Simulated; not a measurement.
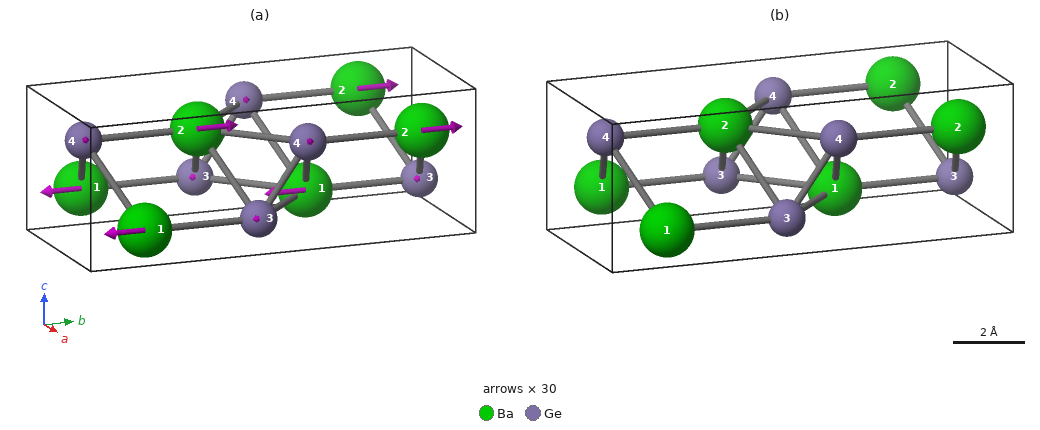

The structure of crystalline BaGe (set up in Cmcm) before (left) and after (right) a relaxation, at one scale. The purple arrows give the displacements (the part carried along by the change of the cell is left out), magnified 30 times.

Style: ball-and-stick. Shown: the conventional cell (2 times the calculation's cell), slightly off an axis. Lengths and directions refer to the drawn axes.

Case: cell and atoms relaxed from 0.94 times the given volume, LAPW in place of PAW files.

All numbers below come from DFT, PBE, all-electron LAPW, scalar-relativistic.

The input:
```yaml
crystal:
  lattice:
    - [2.4768834759, -5.8491086551, 0.0]
    - [2.4768834759, 5.8491086551, 0.0]
    - [0.0, 0.0, 4.2112406814]
  atoms:
    - { symbol: Ba, position: [0.86, 0.14, 0.25] }
    - { symbol: Ba, position: [0.14, 0.86, 0.75] }
    - { symbol: Ge, position: [0.564, 0.436, 0.25] }
    - { symbol: Ge, position: [0.436, 0.564, 0.75] }
kpoints:
  mp_grid: { grid: [7, 7, 8] }
scf:
  occupations: { method: fermi_dirac, width: 0.05 }
hamiltonian:
  xc: pbe
  pseudopotentials: { kind: all_electron, lapw: { basis_error: 0.001 } }
output:
  forces: true
  stress: true
relax:
  f_tol: 0.005
  max_steps: 80
  cell: {}
```

Launched with:
```bash
dft run input.yaml --threads 1 --pin off --max-ram 3072MiB --backend cpu --events-out ev --progress --plain --runs-dir out
```

> Describe what moved and what it gained.

After 4 accepted moves (5 points after the start) the energy has fallen by 31.2 meV per atom. Largest force component: 0.23 eV/Å at the start, 0.00071 eV/Å at the end. Pressure: 3.55 GPa at the start and 0.00 GPa at the end. The SCF was repeated once at an unchanged geometry on a basis and grid sized afresh for the cell, which shifted the energy by less than 0.05 meV per atom at most. The largest moves relative to the cell, 0.041 Å, are those of Ba1 and Ba2. Ba2 goes along +b. By element the largest moves are Ba 0.041 Å, Ge 0.006 Å. Cell: a 4.954 → 5.078 Å (+2.5 %), b 11.698 → 12.176 Å (+4.1 %), c 4.211 → 4.340 Å (+3.1 %). Volume +10.0 %. Among the contacts that change: Ba1–Ge3 3.463 → 3.639 Å, Ge3–Ge4 2.584 → 2.679 Å, Ba1–Ge3 (another image) 3.439 → 3.527 Å, Ba1–Ge4 3.370 → 3.454 Å. The space group stays Cmcm (No. 63). The run took about 7 core-minutes on a shared host.
